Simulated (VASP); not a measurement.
## What a change does: single-point calculation on B2O3

System: B2O3 (Cmc2₁, 10 atoms in the cell).
Method of run A: Kohn-Sham DFT of a periodic cell, PBEsol, VASP PAW PBE potentials, recommended, no spin polarisation (VASP 6.6.1).

The structure derives from a Materials Project entry. 

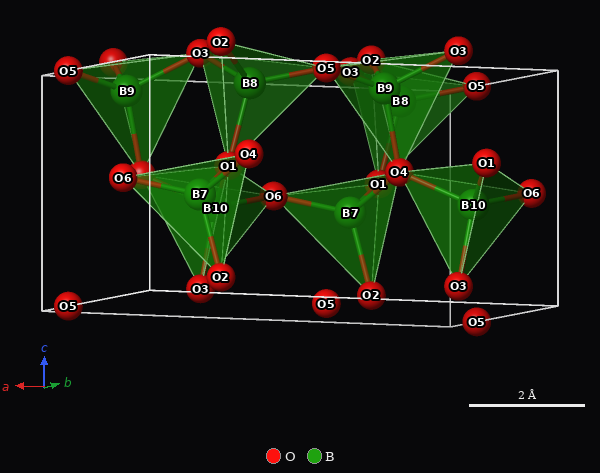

Fig. 1: The input geometry (polyhedral view of the cell 2 times as large as that of the calculation, set on its symmetry axes, seen at an oblique angle; polyhedra are completed across the faces of the cell; atoms are numbered from 1 in the order of the input). An atom can appear more than once, as a periodic image.

**INCAR, run A**
```
PREC = Accurate
ENCUT = 900
EDIFF = 1E-8
ISMEAR = 0
SIGMA = 0.05
LREAL = F
LASPH = T
NELM = 100
ALGO = Normal
ISIF = 2
LWAVE = F
LCHARG = F
GGA = PS
ADDGRID = F
```

**KPOINTS, run A**
```
regular mesh
0
Gamma
  7 7 7
```

**POSCAR, run A**
```
B2O3
1.0
    3.9086529575     -2.3092248122      0.0000000000
    3.9086529575      2.3092248122      0.0000000000
    0.0000000000      0.0000000000      4.1334285000
O B
6 4
Direct
    0.3394769800      0.0788778100      0.4184136500
    0.6605230200      0.9211221900      0.9184136500
    0.0788778100      0.3394769800      0.9184136500
    0.9211221900      0.6605230200      0.4184136500
    0.2451189300      0.7548810700      0.0001856300
    0.7548810700      0.2451189300      0.5001856300
    0.6755512700      0.9944400700      0.5677945300
    0.3244487300      0.0055599300      0.0677945300
    0.9944400700      0.6755512700      0.0677945300
    0.0055599300      0.3244487300      0.5677945300
```

Command:
```bash
cat potpaw_PBE.64/O/POTCAR potpaw_PBE.64/B/POTCAR > POTCAR
mpirun -np 1 vasp_std > vasp.out
```

Hardware: 1 thread of Intel Xeon (Granite Rapids), 192 GiB of memory available, shared host.

**OSZICAR and lines of OUTCAR (run A)**
```
N       E                     dE             d eps       ncg     rms          rms(c)
DAV:   1     0.392348504629E+03    0.39235E+03   -0.37339E+04  3840   0.242E+03
DAV:   2    -0.695243593697E+02   -0.46187E+03   -0.44807E+03  5104   0.444E+02
DAV:   3    -0.888841916131E+02   -0.19360E+02   -0.19287E+02  4608   0.941E+01
DAV:   4    -0.891223951191E+02   -0.23820E+00   -0.23774E+00  4602   0.110E+01
DAV:   5    -0.891260833172E+02   -0.36882E-02   -0.36871E-02  4452   0.138E+00    0.155E+01
DAV:   6    -0.841418291673E+02    0.49843E+01   -0.18891E+01  4560   0.268E+01    0.597E+00
DAV:   7    -0.840204267378E+02    0.12140E+00   -0.81751E-01  4624   0.569E+00    0.351E+00
DAV:   8    -0.839810516032E+02    0.39375E-01   -0.19031E-01  4602   0.317E+00    0.598E-01
DAV:   9    -0.839751254835E+02    0.59261E-02   -0.19612E-02  4602   0.120E+00    0.249E-01
DAV:  10    -0.839752612046E+02   -0.13572E-03   -0.13706E-02  4602   0.804E-01    0.116E-01
DAV:  11    -0.839752461480E+02    0.15057E-04   -0.24887E-03  4602   0.420E-01    0.306E-02
DAV:  12    -0.839752404852E+02    0.56628E-05   -0.23953E-04  4608   0.139E-01    0.960E-03
DAV:  13    -0.839752479238E+02   -0.74386E-05   -0.43320E-05  4624   0.472E-02    0.101E-02
DAV:  14    -0.839752470057E+02    0.91807E-06   -0.62522E-06  4672   0.226E-02    0.291E-03
DAV:  15    -0.839752470202E+02   -0.14440E-07   -0.19320E-06  4608   0.974E-03    0.711E-04
DAV:  16    -0.839752470273E+02   -0.70859E-08   -0.68637E-08  4200   0.193E-03
   1 F= -.83975247E+02 E0= -.83975247E+02  d E =-.209268E-16
[... from OUTCAR:]
  free energy    TOTEN  =       -83.97524703 eV
  energy without entropy =      -83.97524703  energy(sigma->0) =      -83.97524703
 E-fermi :   3.0278     XC(G=0): -11.3833     alpha+bet :-11.9714
  free  energy   TOTEN  =       -83.9752470273 eV
  energy  without entropy=      -83.9752470273  energy(sigma->0) =      -83.97524703
```

For run B the input was changed thus:
```diff
-ENCUT = 900
-EDIFF = 1E-8
+ENCUT = 400
+EDIFF = 1E-7
```

Predict how the results change.

The free energy of run B is 2.1 meV per atom lower, which comes mainly from the change of cutoff or grids; a solver setting shouldn't move a converged energy. The pressure goes from 1.57 to −6.40 GPa. The lower cutoff gives the lower pressure, as an incomplete plane-wave basis does (Pulay stress). The number of SCF iterations is the same. The plane waves at Γ go from 4607.0 to 1376.0. On the same kind of shared host run B took about 0.29 times as long.

**OSZICAR and lines of OUTCAR (run B)**
```
N       E                     dE             d eps       ncg     rms          rms(c)
DAV:   1     0.224906089356E+03    0.22491E+03   -0.23890E+04  3848   0.128E+03
DAV:   2    -0.777283127261E+02   -0.30263E+03   -0.29521E+03  4856   0.321E+02
DAV:   3    -0.888790049956E+02   -0.11151E+02   -0.11116E+02  4608   0.664E+01
DAV:   4    -0.889958218594E+02   -0.11682E+00   -0.11665E+00  4656   0.734E+00
DAV:   5    -0.889977077395E+02   -0.18859E-02   -0.18854E-02  4548   0.904E-01    0.153E+01
DAV:   6    -0.841600785821E+02    0.48376E+01   -0.17701E+01  4596   0.256E+01    0.601E+00
DAV:   7    -0.840369338300E+02    0.12314E+00   -0.83157E-01  4626   0.552E+00    0.351E+00
DAV:   8    -0.840019962048E+02    0.34938E-01   -0.18985E-01  4602   0.306E+00    0.605E-01
DAV:   9    -0.839957026094E+02    0.62936E-02   -0.20986E-02  4608   0.118E+00    0.246E-01
DAV:  10    -0.839957715938E+02   -0.68984E-04   -0.13180E-02  4602   0.784E-01    0.108E-01
DAV:  11    -0.839957812330E+02   -0.96392E-05   -0.20284E-03  4608   0.369E-01    0.249E-02
DAV:  12    -0.839957835128E+02   -0.22798E-05   -0.18007E-04  4602   0.109E-01    0.924E-03
DAV:  13    -0.839957897197E+02   -0.62069E-05   -0.30635E-05  4632   0.385E-02    0.845E-03
DAV:  14    -0.839957891786E+02    0.54114E-06   -0.45052E-06  4634   0.182E-02    0.261E-03
DAV:  15    -0.839957891745E+02    0.40732E-08   -0.15124E-06  4608   0.841E-03    0.648E-04
DAV:  16    -0.839957891754E+02   -0.90904E-09   -0.62341E-08  3060   0.179E-03
   1 F= -.83995789E+02 E0= -.83995789E+02  d E =-.971738E-18
[... from OUTCAR:]
  free energy    TOTEN  =       -83.99578918 eV
  energy without entropy =      -83.99578918  energy(sigma->0) =      -83.99578918
 E-fermi :   3.0395     XC(G=0): -11.3834     alpha+bet :-11.9714
  free  energy   TOTEN  =       -83.9957891754 eV
  energy  without entropy=      -83.9957891754  energy(sigma->0) =      -83.99578918
```

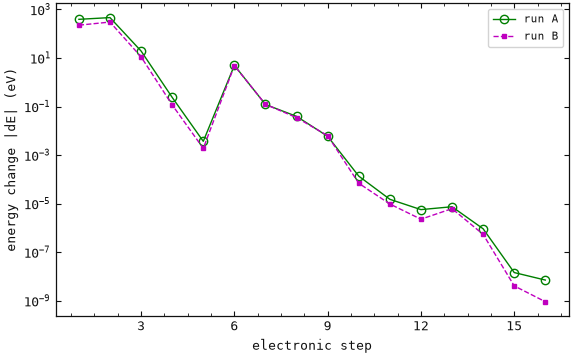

Fig. 2: Convergence of the two runs: energy change |dE| against the electronic step. Run A takes 16 steps in all, and run B takes 16.

**The two runs side by side**

| quantity | run A | run B |
| --- | --- | --- |
| outcome | converged | converged |
| free energy per atom (eV) | −8.3975 | −8.3996 |
| gap on the mesh (eV) | 8.46 | 8.46 |
| pressure (GPa) | 1.57 | −6.40 |
| largest force (eV/Å) | 0.105 | 0.094 |
| SCF iterations | 16 | 16 |
| irreducible k-points | 64 | 64 |
| plane waves at Γ | 4607 | 1376 |

For run B: The settings depart from the standard set-up of this series, which can bear on the numbers. The mesh needn't hold the band edges, so the true gap of this method can differ.

Of two timed runs behind this (PBEsol single point; inputs of 10 atoms), the shorter took 47 s of wall time and the longer 2.7 min, on one MPI rank of Intel Xeon 6975P-C (Granite Rapids). The machines were shared, so the times are rough.
